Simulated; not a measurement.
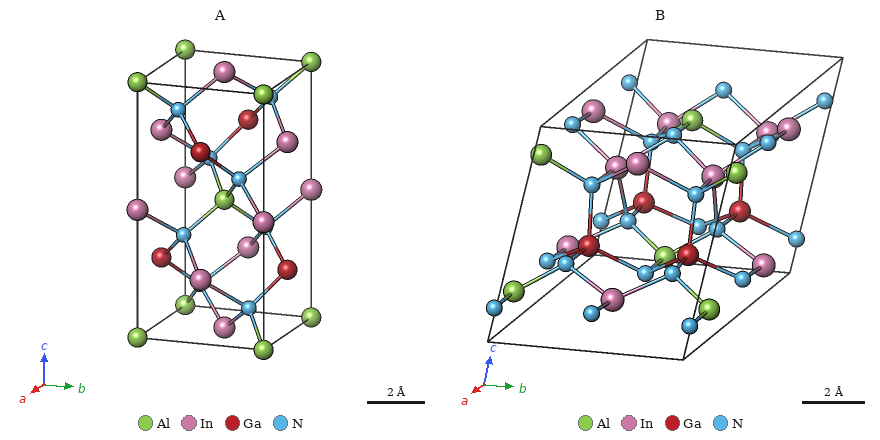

Two structures of AlIn$_{2}$GaN$_{4}$, each relaxed to rest (conventional cells in solid outline, small ones repeated, not to one scale). Method: DFT PBEsol, scalar-relativistic, plane waves, PAW, without spin polarisation.

### What structure does each panel show?

A: 16 atoms a cell on a body-centred tetragonal lattice, I-4. B: 32 atoms a cell on a base-centred monoclinic lattice, Cm.

### Which structure wins energetically, and by what margin?

A is lower, by 38 meV/atom at this level of theory (energies at zero smearing). Volumes: A 13.0, B 13.1 Å³/atom.

Of two timed runs behind this (PBEsol cell relaxation), the shorter took 3.9 min of wall time and the longer 4.9 min, on 2 threads of AMD EPYC 9R45 (Zen 5) or Intel Xeon 6975P-C (Granite Rapids). Shared hosts; development build.
